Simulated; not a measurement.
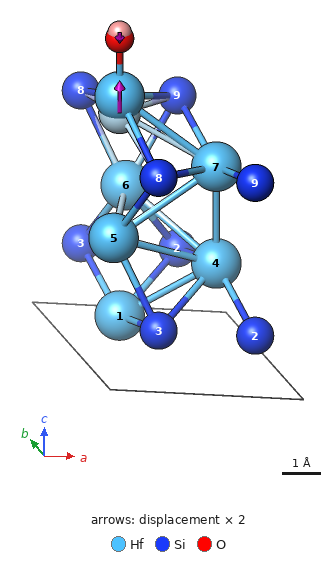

A constrained relaxation of a slab of composition Hf6Si4O (cut from the I4/mcm phase). The starting structure is drawn faded, the final one solid; purple arrows show the displacements, magnified 2 times.

The picture is a ball-and-stick view of the cell of the calculation, outlined in the plane, without the vacuum, seen from a free direction.

Case: O put at a top Hf site. The slab is the (1 1 0) face of Hf2Si with O on it. 4 atoms are held fixed.

These are results of DFT PBE, scalar-relativistic, plane waves, PAW, not measurements. Settings: plane-wave cutoff 420 eV; k-point mesh 7 × 6 × 1; occupations gaussian; smearing width 0.1 eV; no spin polarisation; dipole correction; atoms relaxed in a fixed cell; force threshold 0.03 eV/Å; at most 70 steps.

Question: Which element moves most?

Answer: Hafnium: up to 0.50 Å, against 0.17 Å for oxygen.

Question: What did the optimiser do to the structure, and how much energy did it gain?

Answer: The atom that moves furthest is a Hf atom (0.50 Å along the normal (+c)). Largest moves by element: Hf 0.50 Å, O 0.17 Å, Si 0.02 Å. The cell stays as it was. Among the contacts that change: Hf–O 2.420 → 1.755 Å, Hf–Hf 3.315 → 3.803 Å, Hf–Hf 2.988 → 3.268 Å, Hf–Si 2.740 → 2.903 Å. Bond angles that change, for instance: Hf–Si–Hf 153.1° → 133.3°, Hf–Si–Hf 73.4° → 83.4°, Hf–Si–Hf 132.2° → 140.9°. After 6 geometry steps the energy has fallen by 3.369 eV per cell of the calculation. The largest force component goes from 5.9 to 0.0078 eV/Å.

Limits of the set-up: the periodic images lie only 5.2 Å apart, so the values are limited by the cell's size.

Timing: the PBE relaxation behind this (11 atoms in its input) needed 15 min (wall time) on one thread of Intel Xeon 6975P-C (Granite Rapids), with a peak memory of 1.6 GiB. Launch command: `dft run input.yaml --threads 1 --pin off --max-ram 2560MiB --backend cpu --events-out ev --progress --plain --runs-dir out`. The host was shared, and the program was a development build.
